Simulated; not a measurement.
MgCdTe$_{2}$. A set of calculations on one system.

Space group R3m. The cell comes from a database of computed structures, not from a measurement.

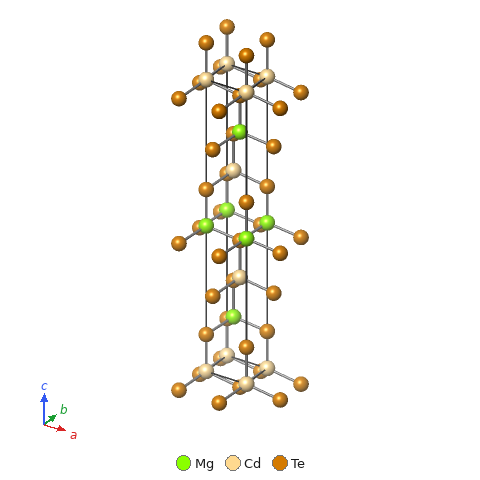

The conventional cell.

```
Mg Cd Te
1.0
    -2.30559    3.99341    0.00000
     4.61119    0.00000    0.00000
     0.00000    0.00000  -22.51982
Mg Cd Te
3 3 6
Cartesian
  0.0000 2.6623 -18.7480
  0.0000 0.0000 -11.2414
  2.3056 1.3311 -3.7349
  2.3056 1.3311 -15.0245
  0.0000 2.6623 -7.5180
  0.0000 0.0000 -0.0115
  2.3056 1.3311 -17.8645
  0.0000 2.6623 -10.3578
  0.0000 0.0000 -2.8512
  0.0000 2.6623 -21.5524
  0.0000 0.0000 -14.0456
  2.3056 1.3311 -6.5391
```

Theory: DFT PBE, scalar-relativistic, plane waves, PAW.

Core electrons are frozen (PAW), so the maps are meaningful between the atoms, not at the nuclei.

### 1. Bonding charge

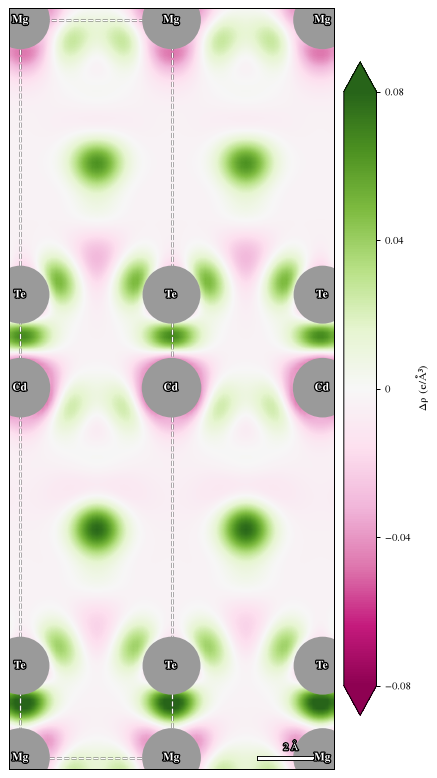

Deformation density (self-consistent density less superposed neutral spherical atoms): a map on the (100) plane of the conventional cell, with grey discs over the atomic cores. Cores are masked to 0.9 Å (Mg), 0.9 Å (Cd) and 0.9 Å (Te).

**What does the deformation density say about the bonding?**

Mg–Te (2.81 Å): Δρ is +0.08 e/Å³ at the midpoint, with a peak of 0.09 e/Å³ 1.2 Å from Te: bond charge of a polar bond. Cd–Te (2.84 Å): Δρ is +0.06 e/Å³ at the midpoint. Over the whole cell, outside the masked cores, the largest gain, 0.09 e/Å³, lies 1.2 Å from a tellurium nucleus and 1.6 Å from a magnesium one, and the largest loss, 0.05 e/Å³, lies 1.1 Å from a magnesium nucleus. The rearranged charge, half the integral of |Δρ|, is about 0.21 e an atom. Bader charges: Mg +1.54, Cd +0.52 and Te −1.28 to −0.78 e.

### 2. Moving an atom

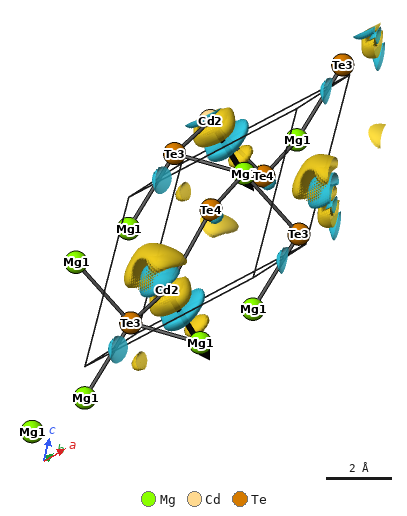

Cd2 was moved by 0.15 Å along [1 1 −2] in the axes of the cell drawn (arrow, not to scale). Change of the density less the rigid motion of the neutral atom's own density: yellow surfaces at +0.006 and cyan ones at −0.006 e/Å³, in the cell of the calculation (origin moved) seen slightly off an axis.

**Describe the electronic response.**

About 0.07 e is rearranged in the cell. Outside the cores the largest gain, 0.012 e/Å³, lies 1.1 Å from a cadmium nucleus, and the largest loss lies at the edge of the masked core of Cd.

**How much does the computed force on the atom change?**

The force on it changes by 0.74 eV/Å along the move, against it: a stiffness of about 4.9 eV/Å² for this sublattice shift.

### 3. Another level of theory

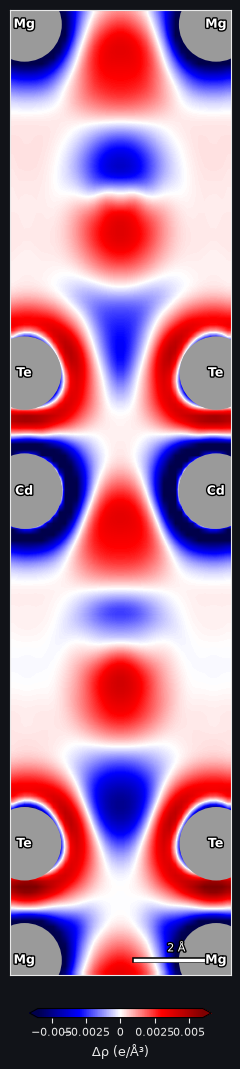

MgCdTe$_{2}$: difference of two self-consistent densities at the same geometry, ρ(r2SCAN) − ρ(PBE), on the (010) plane of the conventional cell. Grey discs cover the cores, where the PAW densities can't be compared. Cores are masked to 0.9 Å (Mg), 0.9 Å (Cd) and 0.9 Å (Te).

Both runs: unnamed code, scalar-relativistic, plane waves and PAW, same cutoff, k-points and PAW files (made with PBE).

**How does the change of level move the electrons?**

Against PBE, and outside the masked cores, the largest gain, 0.006 e/Å³, lies 1.1 Å from a tellurium nucleus and 1.7 Å from a magnesium one, and the largest loss, 0.009 e/Å³, lies 1.1 Å from a cadmium nucleus. Bader charges are Mg +1.54, Cd +0.52 and Te −1.28 to −0.78 e with PBE and Mg +1.60, Cd +0.62 and Te −1.36 to −0.87 e with r2SCAN. At this volume the pressure is 1 GPa with PBE and 0 GPa with r2SCAN. The gap on the mesh is 1.31 eV with PBE and 1.83 eV with r2SCAN.

### 4. Change of volume

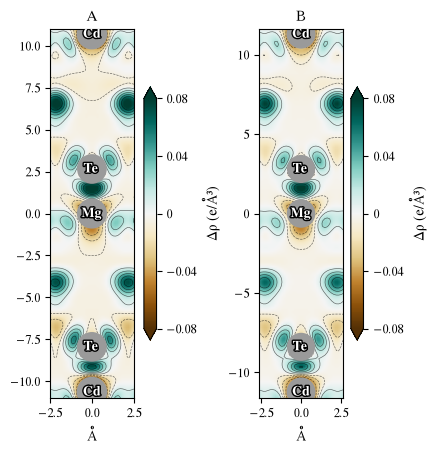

MgCdTe$_{2}$: deformation density on the (100) plane of the conventional cell at two volumes, with the same fractional coordinates and one colour scale. Grey discs cover the cores.

**Which panel is the larger cell, by how much, and what changes?**

B is the larger cell: A has 85 % of the volume of B. From B to A, Mg–Te goes from 2.81 to 2.66 Å, and Δρ at its midpoint from +0.08 to +0.09 e/Å³. From B to A, Cd–Te goes from 2.84 to 2.69 Å, and Δρ at its midpoint from +0.06 to +0.07 e/Å³. The pressure is 0.8 GPa in B and 9.7 GPa in A. Bader charges in B: Mg +1.54, Cd +0.52 and Te −1.28 to −0.78 e; in A: Mg +1.54, Cd +0.46 and Te −1.27 to −0.73 e. The rearranged charge is 0.21 e an atom in B and 0.20 e in A.

### 5. Putting it together

Charge passes from Mg (Pauling electronegativity 1.31, the largest loss an atom) to Te (2.10, the largest gain), the direction that the scale predicts; the Bader charges fall short of whole formal charges, as they usually do. The two pressures give a mean stiffness −ΔP/Δln V of about 55 GPa over this range, with the atoms held at their fractional positions.

Run times: 4 timed runs behind this (inputs of 4 atoms) took 70 s to 1.7 min of wall time each, on one thread of Intel Xeon Platinum 8375C (Ice Lake). Launch command: `dft run input.yaml --threads 1 --pin off --max-ram 2560MiB --backend cpu --events-out ev --progress --plain --runs-dir out`. The hosts were shared, so the times are rough. The program was a development build.
